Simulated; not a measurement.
The structure in question:

```cif
data_structure
_symmetry_space_group_name_H-M 'P 1'
_symmetry_Int_Tables_number 1
_cell_length_a 3.6070
_cell_length_b 3.6070
_cell_length_c 3.5709
_cell_angle_alpha 90.000
_cell_angle_beta 90.000
_cell_angle_gamma 90.000
_cell_volume 46.46
loop_
_atom_site_label
_atom_site_type_symbol
_atom_site_fract_x
_atom_site_fract_y
_atom_site_fract_z
_atom_site_occupancy
Lu1 Lu 0.50000 0.50000 0.50000 1
Hg1 Hg 0.00000 0.00000 0.00000 1
```

> What would you see if this were drawn?

The structure is one of LuHg. Strictly the space group is P4/mmm (No. 123, within 0.01 Å). It is a distorted form of a primitive cubic structure, space group Pm-3m (No. 221) within 0.25 Å: caesium chloride (CsCl, B2) type. It has 2 atoms to the cell (1 Lu, 1 Hg). Around each Lu lie eight Hg in a cubic arrangement at 3.11 Å. Hg bonds to eight Lu in a cubic arrangement at 3.11 Å. The bonds build a three-dimensional framework.

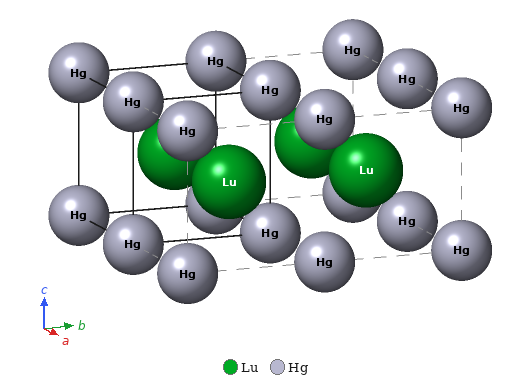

Crystal structure, spheres-only style, seen slightly off an axis. A 2×2×1 array of cells is drawn; the unit cell has the solid edges.

It goes back to a structure as deposited in the Crystallography Open Database. The cell was then strained or its atoms displaced on purpose. It was run through an electronic-structure code as a DFT input.

Cost: the run behind this (2 atoms in its input) needed 1.8 min (wall time) on one thread of Arm Neoverse V1, with a peak memory of 0.78 GiB. Command: `dft run input.yaml --threads 1 --pin off --max-ram 3072MiB --backend cpu --events-out ev --progress --plain --runs-dir out`. The host was shared with other jobs. The program was a development build.
